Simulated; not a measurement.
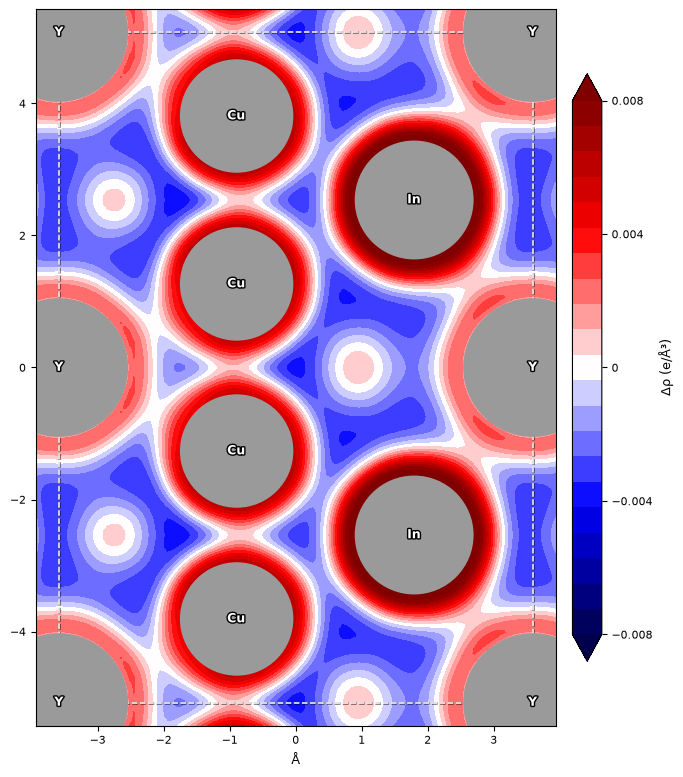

YInCu4: difference of two self-consistent densities at the same geometry, ρ(LDA) − ρ(PBE), on the (101) plane of the conventional cell. Grey discs cover the cores, where the PAW densities can't be compared. Cores are masked to 1.0 Å (Y), 0.9 Å (In) and 0.9 Å (Cu).

Space group F-43m. The cell comes from a database of computed structures, not from a measurement.

Both runs: unnamed code, scalar-relativistic, plane waves and PAW, same cutoff, k-points and PAW files (made with PBE).

How does the change of level move the electrons?

Against PBE, and outside the masked cores, the largest gain lies at the edge of the masked core of In, and the largest loss, 0.004 e/Å³, lies 1.6 Å from a copper nucleus. Bader charges are Y +1.53, In −0.10 and Cu −0.36 e with PBE and Y +1.50, In −0.10 and Cu −0.35 e with LDA. Among metals such charges hang on how the charge between the atoms is shared out. At this volume the pressure is 4 GPa with PBE and −7 GPa with LDA.

Run times: 39 s (LDA) and 44 s (base cell), on 2 threads of Arm Neoverse N1, with other jobs on the host.
